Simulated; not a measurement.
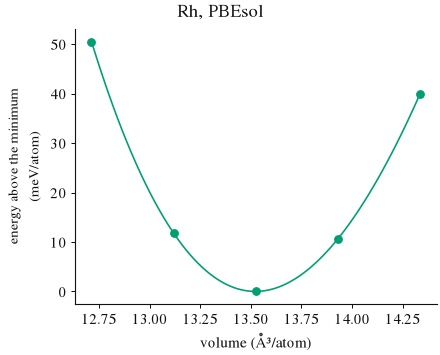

Plotted: energy above the minimum against volume for Rh, space group P6_3/mmc (No. 194).

Starting cell:
```yaml
crystal:
  lattice:
    - [2.67543, 0.00000, 0.00000]
    - [-1.33772, 2.31699, 0.00000]
    - [0.00000, 0.00000, 8.72714]
  atoms:
    - { symbol: Rh, position: [0.00000, 0.00000, 0.00000] }
    - { symbol: Rh, position: [0.33333, 0.66667, 0.25000] }
    - { symbol: Rh, position: [0.00000, 0.00000, 0.50000] }
    - { symbol: Rh, position: [0.66667, 0.33333, 0.75000] }
```

Computed with an electronic-structure code: third-order Birch-Murnaghan fit to density functional energies at scaled volumes of the given relaxed cell, shape and atoms relaxed at each volume (as far as symmetry leaves them free); energies count from the fitted minimum; plane waves with PAW datasets, Γ-centred k mesh. Level: PBEsol, no spin polarisation.

```tsv
setting	value
wave cutoff	420 eV
k mesh	18×18×6
occupations	Gaussian
smearing width	0.1 eV
```

From this curve and the settings, what does the calculation give for the pressure at the same points?

The pressure falls from 21.34 GPa at volume 12.713 Å³/atom to −14.75 GPa at 14.336 Å³/atom, and changes sign near 13.53 Å³/atom.

```json
{"volume (Å³/atom)": "12.713", "pressure (GPa)": "21.34"}
{"volume (Å³/atom)": "13.119", "pressure (GPa)": "9.71"}
{"volume (Å³/atom)": "13.525", "pressure (GPa)": "0.01"}
{"volume (Å³/atom)": "13.931", "pressure (GPa)": "-8.05"}
{"volume (Å³/atom)": "14.336", "pressure (GPa)": "-14.75"}
```

Wall-clock times with 4 atoms in the input, where recorded: PBEsol fixed-volume relaxation (4 runs), 27 to 30 s each on one thread of Intel Xeon Platinum 8259CL (Skylake/Cascade Lake); PBEsol cell relaxation, 59 s on one thread of Arm Neoverse V2. Launch command: `dft run input.yaml --threads 1 --pin off --max-ram 2560MiB --backend cpu --events-out ev --progress --plain --runs-dir out`. This isn't a like-for-like benchmark. The hosts were shared with other jobs. The program was a development build.
